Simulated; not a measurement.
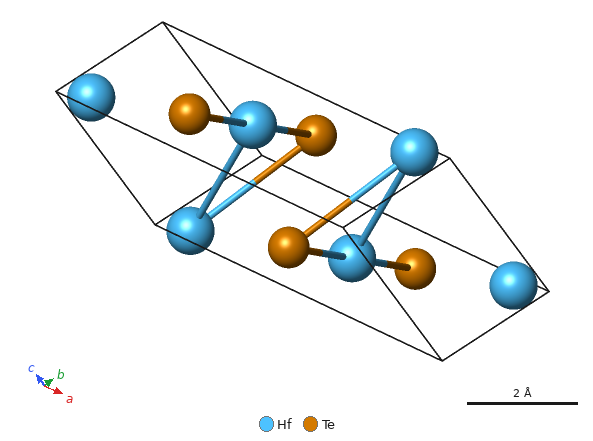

Crystal structure, ball-and-stick style, seen slightly off an axis. The wireframe shows the simulation cell.

The program read this input:
```yaml
crystal:
  lattice:
    - [-1.8542728389, 1.8542728389, 9.4931012074]
    - [1.8542728389, -1.8542728389, 9.4931012074]
    - [1.8542728389, 1.8542728389, -9.4931012074]
  atoms:
    - { symbol: Hf, position: [0.9101286412, 0.9101286412, 0.0] }
    - { symbol: Hf, position: [0.0898713588, 0.0898713588, 0.0] }
    - { symbol: Hf, position: [0.5, 0.5, 0.0] }
    - { symbol: Te, position: [0.3393570919, 0.3393570919, 0.0] }
    - { symbol: Te, position: [0.6606429081, 0.6606429081, 0.0] }
basis:
  ecutwfc: 500
kpoints:
  mp_grid: { grid: [14, 14, 14] }
  band_path:
    path:
      - [[0.0, 0.0, 0.0], [0.0, 0.0, 0.5], [0.25, 0.25, 0.25], [0.0, 0.5, 0.0], [0.0, 0.0, 0.0], [0.5, 0.5, -0.5], [0.2595383, 0.7404617, -0.2595383]]
      - [[-0.2595383, 0.2595383, 0.2595383], [0.0, 0.0, 0.0]]
      - [[0.0, 0.0, 0.5], [-0.0190766, 0.0190766, 0.5]]
      - [[0.5, 0.5, -0.0190766], [0.5, 0.5, -0.5]]
    npoints: 14
hamiltonian:
  xc: r2scan
scf:
  occupations: { method: gaussian, width: 0.1 }
  n_extra_bands: 12
output:
  forces: true
  stress: true
  eigenvalues: true
  populations: true
  dos: { projected: true, de: 0.02, nscf_kmesh: { grid: [17, 17, 17] } }
  bader: true
  write_density: true
  write_potential: true
  elf: true
  volumetric_format: npy
```
Run as:
```sh
dft run input.yaml --threads 1 --pin off --max-ram 2560MiB --backend cpu --events-out ev --progress --plain --runs-dir out
```

All computed values are from DFT r2SCAN, scalar-relativistic, plane waves, PAW. Settings: plane-wave cutoff 500 eV, a 14×14×14 k-point grid, Gaussian smearing of 0.1 eV, no spin polarisation.

> What are the atomic charges by Bader's partition?

Hf +0.64 to +0.77 e; Te -1.09 e.

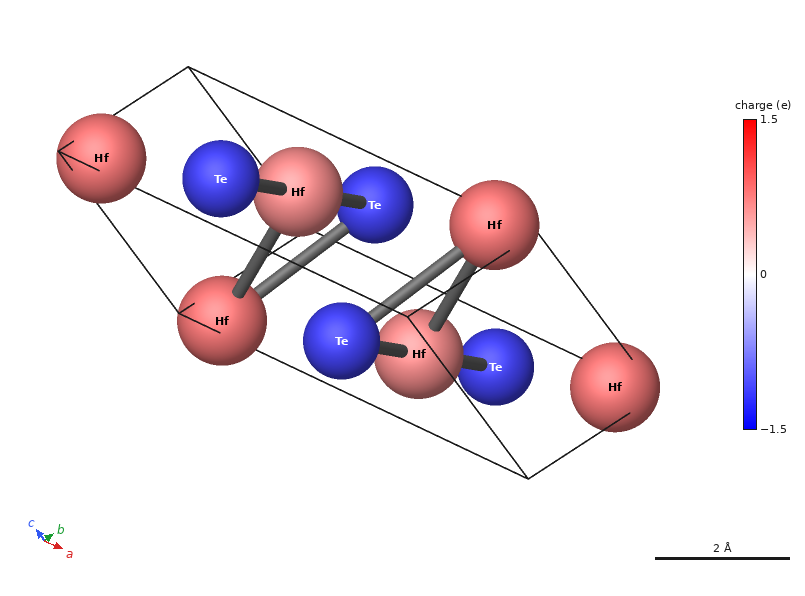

The atoms coloured by those charges.

The starting point was a structure listed in the Materials Project. Earlier steps of the study may have refined or changed the cell and positions. A calculation with the program used it as input.

Run time: the r2SCAN single point behind this (5 atoms in its input) needed 6 min on one thread of Intel Xeon 6975P-C (Granite Rapids), with a peak memory of 2 GiB. The host was shared with other jobs. The program was a development build.
